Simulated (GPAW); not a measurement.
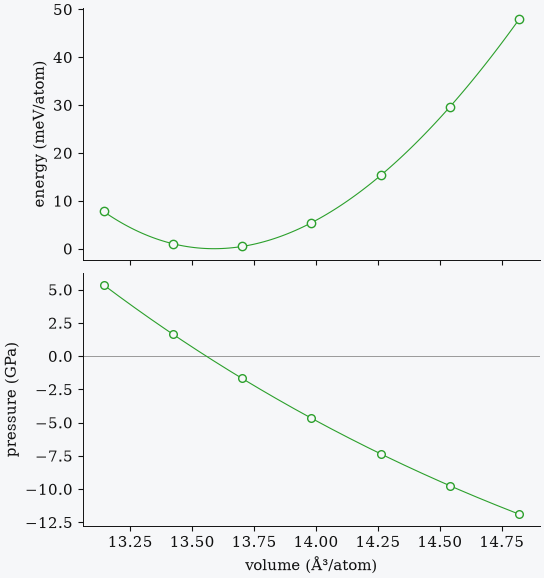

The picture above shows the energy and pressure against volume for TiSi₂, space group Fddd (No. 70).

Cell as given: a = 5.927 Å, b = 4.887 Å, c = 4.761 Å, α = 75.79°, β = 53.07°, γ = 51.14°; 6 atoms.

Method: PAW DFT in plane waves, on a grid or in atomic orbitals, no spin polarisation; energies at scaled volumes of the given cell, shape and fractions fixed, counted from the fit's minimum, third-order Birch-Murnaghan fit (GPAW 26.7.0). Level: LDA.

| setting | value |
| --- | --- |
| k mesh | 5×5×5 |
| occupations | Fermi–Dirac |
| smearing width | 0.05 eV |
| potentials | GPAW PAW data sets (gpaw data 1.2.1) |
| wave cutoff | 600 eV |
| program settings | basis pw |

The numbers behind the figure:

| volume (Å³/atom) | energy (meV/atom) | pressure (GPa) |
| --- | --- | --- |
| 13.14 | 7.79 | 5.36 |
| 13.42 | 1.06 | 1.65 |
| 13.70 | 0.45 | −1.68 |
| 13.98 | 5.39 | −4.67 |
| 14.26 | 15.28 | −7.35 |
| 14.54 | 29.59 | −9.75 |
| 14.82 | 47.87 | −11.89 |

Limits of the calculation: the atomic fractions, and in a volume scan the shape, are frozen while scaling, which makes layered, chain and framework solids too stiff.

Run time: the LDA equation of state behind this (6 atoms in its input) needed 12 min (wall time) on one thread of Arm Neoverse V2. The host was shared with other jobs.
